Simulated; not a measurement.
**BN: single-point calculation**

System: BN (slab, 2 atoms in the cell).
Method: DFT PBE+D3(BJ), scalar-relativistic, plane waves, PAW, no spin polarisation.

The structure derives from an entry of the Crystallography Open Database. Figures and captions count atoms from 1; the log counts them from 0 in places.

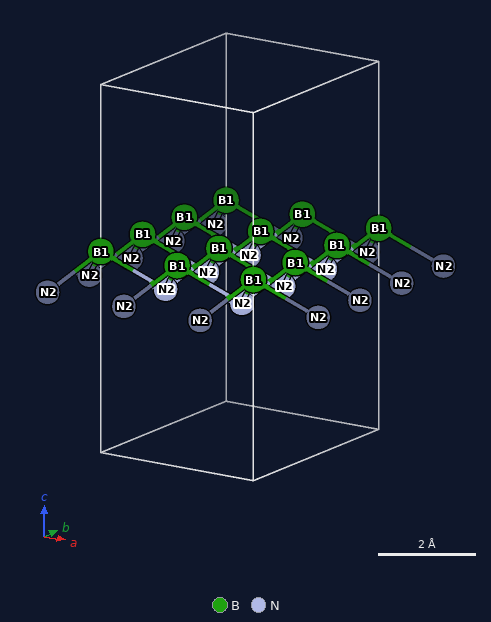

Fig. 1: The structure as given in the input (ball-and-stick view of the 2 × 3 repeat of the cell, with the vacuum cut short, seen slightly off an axis; neighbours outside the cell are drawn fainter; atoms are numbered from 1 in the order of the input).

Input:
```yaml
crystal:
  lattice:
    - [2.48, 0.0, 0.0]
    - [-1.24, 2.1477430014, 0.0]
    - [0.0, 0.0, 26.0]
  atoms:
    - { symbol: B, position: [0.0, 0.0, 0.5137307692] }
    - { symbol: "N", position: [0.6666666667, 0.3333333333, 0.4862692308] }
  periodic: [true, true, false]
basis:
  ecutwfc: 420
kpoints:
  mp_grid: { grid: [12, 12, 1] }
hamiltonian:
  xc: pbe
  dispersion: d3bj
scf:
  occupations: { method: gaussian, width: 0.02 }
output:
  forces: true
  stress: true
  eigenvalues: true
  write_density: true
  write_potential: true
  elf: true
  volumetric_format: npy
```

Command:
```bash
dft run input.yaml --threads 1 --pin off --max-ram 3072MiB --backend cpu --events-out ev --progress --plain --runs-dir out
```

Output:
```
Engine: dft, aarch64-unknown-linux-gnu
Pseudopotentials: kind: paw
Pseudopotential: B, paw, valence charge 3, recommended cutoff 420 eV (normal), B.paw
Pseudopotential: N, paw, valence charge 5, recommended cutoff 420 eV (normal), N.paw
Functional definition: PBE
  parameter kappa = 0.804
  parameter beta = 0.06672455060314922
  exchange = pbe_x(kappa = kappa, mu = beta*pi^2/3)
  correlation = pbe_c(beta = beta)
Crystal: 2 atoms, lattice volume = 138.486 Å³
Basis set: ecut = 420 eV, 2613 PW (Γ), exchange–correlation on 36×36×360 points (8 copies of the dense FFT grid, shifted against one another)
Bands: 8, of which v1, the nominal top of the filled ones, is band 4 counted from 1 (3 counted from 0)
Symmetry: 6 space group operations
Space group: P3m1 (ITA 156), of the structure as read, at distance tolerance 5.2e-5 Å
k-points: 19 of 144 (time reversal used)
Non-local potential: B, projectors of the file, l = 0: 2, l = 1: 2, l = 2: 1
Non-local potential: N, projectors of the file, l = 0: 2, l = 1: 2, l = 2: 1
PAW form: soft (Blöchl's): semilocal exchange-correlation on the pseudo side does not see the compensation charge
PAW one-centre angular grid: B, 110 points (default); XC on 64 Gauss nodes
PAW one-centre angular grid: N, 110 points (default); XC on 64 Gauss nodes
Initial density: superposition of atomic densities (neutral atoms: chi_scale 0, normalization atom), corrected by the library's trained network
Initial wavefunctions: pseudopotential atomic-orbital guess
Functional: x = pbe(κ = 0.804, μ = 0.2195149727645171), c = pbe(β = 0.06672455060314922)
SCF iter   1: F=—  HF=-538.947739 eV  |F-HF|=—  |Δ(HF+E_count)|=         —  Δρ=9.11e-3  dr2=2.64e-1  ethr=1.77e-3  ⟨swp⟩=8.4  Hψ=1523  notcnv=0
preconditioner: auto → none  [insulator: Δε(μ)=0.103 eV  Ē_g=13.355 eV  σ=0.020 eV  W_gap=1.00  n_scr=14 (ndim 8)  ℏωp=8.9 eV  f_vac=0.813  D(μ)=0.00/eV (n_scr^D=0)  ε∞_Penn≈1.4]
SCF iter   2: F=—  HF=-539.141988 eV  |F-HF|=—  |Δ(HF+E_count)|=   1.94e-1  Δρ=2.11e-2  dr2=2.34e0  ethr=1.77e-3  ⟨swp⟩=3.4  Hψ=517  notcnv=0  recentre
preconditioner: auto → LDOS  [insulator: Δε(μ)=0.123 eV  Ē_g=11.905 eV  σ=0.020 eV  W_gap=0.83  n_scr=14 (ndim 8)  ℏωp=8.9 eV  f_vac=0.818  D(μ)=1.47/eV (n_scr^D=10)  ε∞_Penn≈1.6  β→1.0]
SCF iter   3: F=—  HF=-538.915904 eV  |F-HF|=—  |Δ(HF+E_count)|=   2.26e-1  Δρ=4.92e-3  dr2=6.71e-2  ethr=1.77e-3  ⟨swp⟩=3.8  Hψ=482  notcnv=0  defer=1
SCF iter   4: F=—  HF=-538.905234 eV  |F-HF|=—  |Δ(HF+E_count)|=   1.07e-2  Δρ=3.34e-4  dr2=3.13e-4  ethr=8.39e-4  ⟨swp⟩=3.4  Hψ=384  notcnv=0  defer=1
SCF iter   5: F=—  HF=-538.905554 eV  |F-HF|=—  |Δ(HF+E_count)|=   3.20e-4  Δρ=2.95e-4  dr2=4.52e-4  ethr=3.91e-6  ⟨swp⟩=4.0  Hψ=473  notcnv=0  defer=1
SCF iter   6: F=—  HF=-538.905596 eV  |F-HF|=—  |Δ(HF+E_count)|=   4.22e-5  Δρ=5.67e-5  dr2=2.05e-5  ethr=3.91e-6  ⟨swp⟩=3.8  Hψ=288  notcnv=0  defer=1
SCF iter   7: F=—  HF=-538.905616 eV  |F-HF|=—  |Δ(HF+E_count)|=   1.96e-5  Δρ=4.01e-5  dr2=3.47e-6  ethr=2.57e-7  ⟨swp⟩=2.9  Hψ=320  notcnv=0  defer=1
SCF iter   8: F=—  HF=-538.905620 eV  |F-HF|=—  |Δ(HF+E_count)|=   3.96e-6  Δρ=2.12e-5  dr2=1.27e-6  ethr=4.34e-8  ⟨swp⟩=2.9  Hψ=317  notcnv=0  defer=1
SCF iter   9: F=—  HF=-538.905620 eV  |F-HF|=—  |Δ(HF+E_count)|=   8.33e-7  Δρ=7.13e-6  dr2=1.46e-7  ethr=1.58e-8  ⟨swp⟩=2.9  Hψ=286  notcnv=0  defer=1
SCF iter  10: F=-538.905621 eV  HF=-538.905620 eV  |F-HF|=1.06e-8  |Δ(HF+E_count)|=   4.70e-8  Δρ=1.51e-6  dr2=7.70e-9  ethr=1.25e-9  ⟨swp⟩=15.0  Hψ=1325  notcnv=0
SCF 1 converged in 10 iterations: F = -538.905621 eV  dr2 = 7.70e-9
  greatest PAW one-centre occupation: 0.818 electrons in one spin orbital (limit 2), on the N atom at site 1 (counted from 0), in its partial waves of l = 0
```

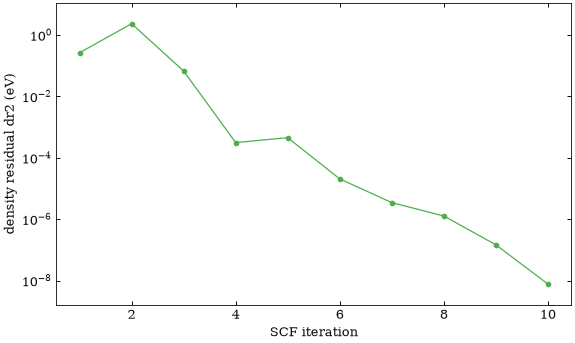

Fig. 2: Convergence of the self-consistent field: density residual dr2 against the SCF iteration. The residual comes down, with one marked jump up, by a factor of about 9, at step 2.

```
WARN: The output density's exchange-correlation potential varies sharply where the density is thin. Do not read a vacuum level from v_tot or v_xc, or from such a field of the output density. On a cell that repeats whose density bears no net charge and no dipole along the vacuum's axis use v_es (v_loc + v_h of the components); under efield.dipole_correction with no amplitude use v_es + v_field, which holds any external_charges[].barrier, or the levels of the report's work_function block, which leave it out; under a non-zero efield.amplitude the vacuum is tilted and has no level; on a cell that repeats and bears such a dipole with no correction it is tilted too, and efield.dipole_correction with no amplitude gives each side of its ramp a level where efield: is served; in a cell that repeats whose density bears a net charge (total_charge, or a fill off its count) it is curved and has none; of a slab under crystal.periodic whose density bears no net charge use v_es, which has a level on each side, short of where the two are joined; of another it falls or rises all the way out and has none; of a slab beside external_charges read slab_vacuum_level instead, which it has where they leave it neutral. The grid or the basis barely resolves most such structure, and the values can differ between equally converged runs; as a rule a tighter scf.convergence.dr2_threshold does not remove it. Where the density itself ripples (under the LDA too) a higher basis.ecutwfc lessens it. The files hold the spikes' plane waves up to the density's cutoff. Files: v_tot_of_output_density and the like, and their columns of v_z.tsv (output.write_potential); v_xc_of_output_density and the like, and their columns of v_comp_z.tsv (output.write_potential_components). Measured: with its Gaussian average of σ = 0.25 Å subtracted twice, the exchange-correlation potential is over 0.1 eV at 1 of the grid points where the equally averaged density (valence and model cores) is under 1e-3 e/Å³, and 0.132 eV at the most among them, at an averaged density of 9.3e-9 e/Å³. The input density's (outcome.potential() and, of a run that writes arrays, v_tot and v_xc) is over 0.1 eV, so measured, at 3 points of its own thin density, 0.193 eV at the most. See output.write_potential in the manual, Limitations
SCF converged after 10 iterations
Free energy (F): -538.905621 eV
Harris-Foulkes:  -538.905620 eV  (|F-HF|=1.06e-8)
Internal energy: -538.905326 eV  (E = F + TS)
E sigma→0 (E₀):  -538.905473 eV
Entropy (-TS):   -0.000294 eV (-0.147 meV/atom)
Fermi energy:    -4.580497 eV
--- Per-component energies (eV) ---
  E_band       = -93.608654
  E_kinetic    = 173.180391
  E_local      = -6574.574893  (includes V_loc(G=0)·N_el)
  E_nonlocal   = 57.916298
  E_hartree    = 3191.114929
  E_xc         = -89.825906
  E_vxc        = -111.301229  (∫ρ·V_xc dr)
  E_paw        = -205.183127  (= ΣΔE_a)
  E_vpaw       = -21.063932  (= ΣTr[D̂ρ^β])
  E_aug_tail   = 0.000086  (compensation charges beyond the density's cutoff)
  E_ewald      = 2908.621921
  E_disp       = -0.155026  (pairwise vdW)
  E_smearing   = -0.000294  (= −TS)
  E_closure    = -0.000000  (closes the sum)
  Σ components = -538.905621   (vs F -538.905621, Δ=0.00e0)
--- Forces (eV/Å), atoms counted from 1 ---
  atom   1  B     -0.00000000     0.00000000    -9.76437077
  atom   2  N      0.00000000    -0.00000000     9.76443253
  max |Σ_I F_I| component: 6.18e-5 eV/Å
--- 2D stress c σ (N/m, compression-positive) ---
        2.808723       0.000000       0.000000
        0.000000       2.808723       0.000000
        0.000000       0.000000       0.000000
  P = ½ c Tr σ = 2.8087 N/m
--- Band table (eV; the first three rows and the last of 19) ---
  k-point 0: bands = ["-22.6714", "-11.4621", "-4.7753", "-4.4070", "-4.4070", "-1.7768 (-1.7970°)", "-0.8557", "0.5244"]
  k-point 1: bands = ["-22.5201", "-11.2906", "-5.1602", "-4.6569", "-4.5668", "-1.5592 (-1.5783°)", "-0.6361", "0.7436"]
  k-point 2: bands = ["-22.0732", "-10.7864", "-6.8106", "-5.2643", "-4.2090", "-0.9111 (-0.9270°)", "0.0201", "1.3971"]
  k-point 18: bands = ["-18.3935", "-11.7460", "-11.4698", "-6.5081", "-3.0509", "1.5211", "5.0660", "8.4274"]
  ° read free of the cell's end (the report's vacuum.weakly_bound_levels)
```

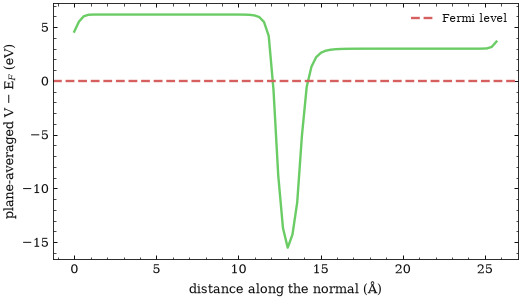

Fig. 3: Plane average of the electrostatic potential energy of an electron across the cell, from the Fermi level. The vacuum level lies 2.99 eV above the Fermi level on the upper side and 6.17 eV on the lower.

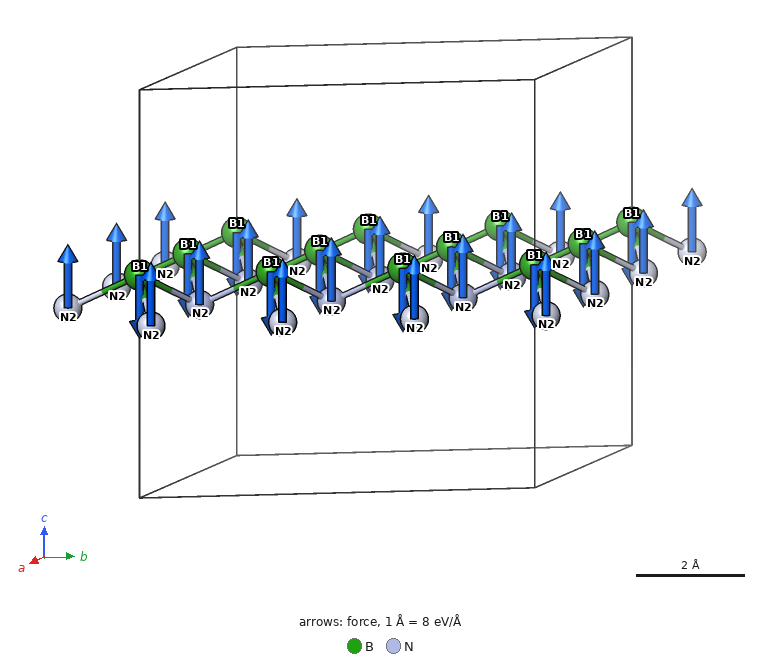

Fig. 4: Forces on the atoms as blue arrows (ball-and-stick view of the 2 × 3 repeat of the cell, with the vacuum cut short, seen slightly off an axis; neighbours outside the cell are drawn fainter; atoms are numbered from 1 in the order of the input). The largest act on N2 (9.76 eV/Å); B1 (9.76 eV/Å). The geometry is not a stationary point of this energy.

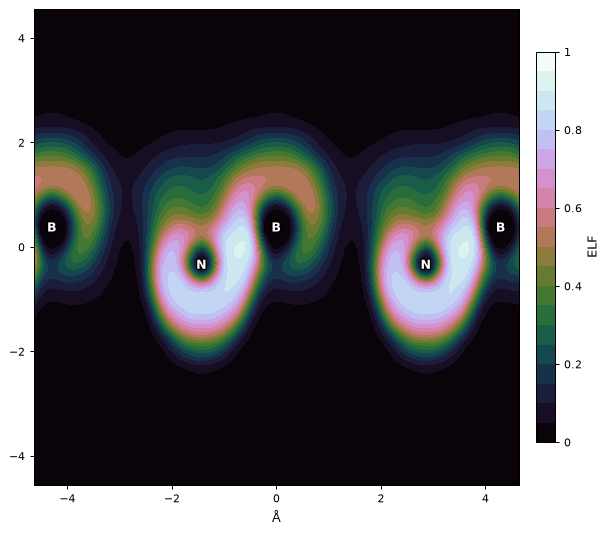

Fig. 5: ELF on the (110) plane of the calculation cell, a cut from vacuum to vacuum. The plane passes through B and N nuclei. The plotted fields are those of the smooth pseudo-waves, so they aren't physical inside the PAW spheres.

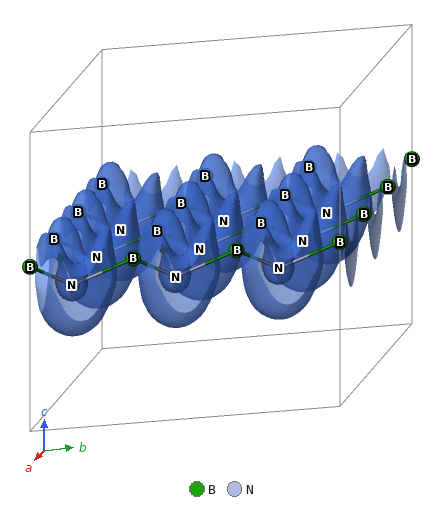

Fig. 6: Isosurface of the ELF at 0.65 (blue), seen slightly off an axis. Core shells and regions of very low density are left out. Sticks mark near contacts. Counts are for one cell; the picture repeats the cell along the surface. Along the contacts the grid gives the following. B–N (1.60 Å): the ELF peaks at about 0.90 between the atoms, which marks a shared but strongly polarised pair.

Results in brief:

```csv
quantity,value
outcome,converged
electrons treated,8
free energy,−538.9056 eV
"work function, top face",2.99 eV
"work function, bottom face",6.17 eV
Fermi energy,−4.580 eV
gap on the k-point mesh,none (metallic)
work function (upper face),2.99 eV
largest force (length of the vector),9.764 eV/Å
hardware,"1 thread of Arm Neoverse V1, 24 GiB of memory available, shared host"
wall time,4.6 s
peak memory,0.33 GiB
```

Remarks:

The program warns: the exchange-correlation potential is rough where the density is thin.
